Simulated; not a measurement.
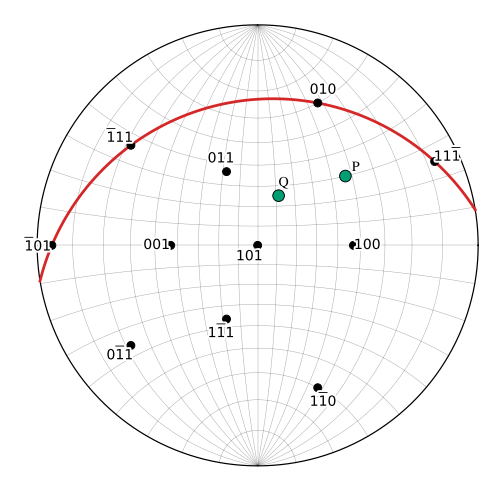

Crystal: GdCu5, the end point of a relaxation (final pressure about 5 GPa) with the program, DFT, PAW plane waves, pbe. Stereographic projection of plane normals (upper hemisphere) centred on (1 0 1). Symmetry computed with spglib at a tolerance of 0.002 Å; standard conventional cell.

a = 5.002 Å, b = 5.002 Å, c = 4.043 Å, α = 90.00°, β = 90.00°, γ = 120.00°.

### Index the poles marked P, Q.

P is (1 1 0), in four indices (1 1 −2 0), 53.8° from the centre; Q is (1 1 1), in four indices (1 1 −2 1), 27.5° from the centre.

### Which zone does the coloured great circle trace?

The zone [1 0 1]: its poles satisfy h + l = 0.

### What is the angle between the normals of (−1 1 1) and (0 1 0), and what are their d_hkl = 1/|g|?

70.1°; d = 2.955 Å and 4.332 Å.

The run behind this (12 atoms in its input) needed 13 min of wall time on 2 threads of Arm Neoverse V2, with a peak memory of 1.1 GiB. The host was shared with other jobs. The program was a development build.
